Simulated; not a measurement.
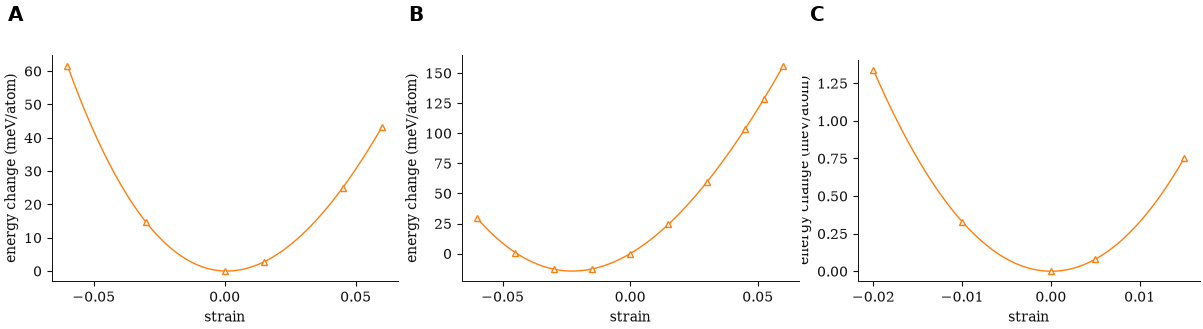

Each panel shows the energy change against strain for one of these solids: GaN, P6_3mc (No. 186), 11.3 Å³/atom, strain pattern [1, 0, 0, 0, 0, 0]; Ti, P6_3/mmc (No. 194), 17.7 Å³/atom, strain pattern [1, 1, 0, 0, 0, 0]; TiAl, Pm-3m (No. 221), 16.1 Å³/atom, strain pattern [0, 0, 0, 0, 0, 1].

Computed with an electronic-structure code: homogeneous strain of a crystal along one Voigt pattern with engineering shear, fractional coordinates fixed, by plane-wave density functional theory with PAW datasets, free energies less that of the undisturbed cell, pressure positive in compression; scalar-relativistic. Level: PBEsol, no spin polarisation.

Question: Which panel belongs to which solid?

Answer: A is GaN (energy change from 0.00 meV/atom to 61.62 meV/atom); B is Ti (energy change from −13 meV/atom to 156 meV/atom); C is TiAl (energy change from 0.00 meV/atom to 1.34 meV/atom).

For GaN, limits of the calculation: reference crystal is not relaxed.

For Ti, limits of the calculation: reference crystal is not relaxed.

For TiAl, limits of the calculation: reference crystal is not relaxed.

Run times: 21 of the runs behind this (PBEsol single point; inputs of 2 to 4 atoms) took 1.6 to 8.7 s of wall time each (median 3.2 s), on one thread of AMD EPYC 9R45 (Zen 5), where recorded. Some hosts were shared with other jobs. The program was a development build.
